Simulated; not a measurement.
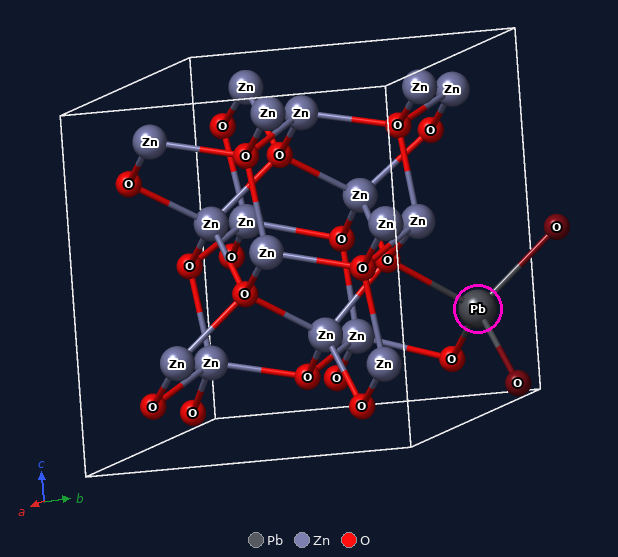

Ball-and-stick representation of a periodic structure, projected slightly off an axis. The edges of the simulation cell are marked. The neighbours of the ringed atom that lie outside the box are added in fainter colours.

The composition is Zn$_{17}$PbO$_{18}$.

### What is Zn bonded to?

Four O in a distorted tetrahedral arrangement.

### Identify the circled atom and its coordination.

It is the only lead atom in the cell, bonded to four O in a tetrahedral arrangement.

### What kind of network do the bonds form?

The bonds build a three-dimensional framework.

The initial geometry was a structure listed in the Materials Project, repeated into a supercell with a point defect put in. The atoms were relaxed in a fixed cell with DFT PBE, scalar-relativistic, plane waves, PAW.

Time and hardware: the PBE relaxation behind this (36 atoms in its input) took 1.8 min of wall time on 4 threads of Arm Neoverse V2, with a peak memory of 1.9 GiB. The host was shared, and the program was a development build.
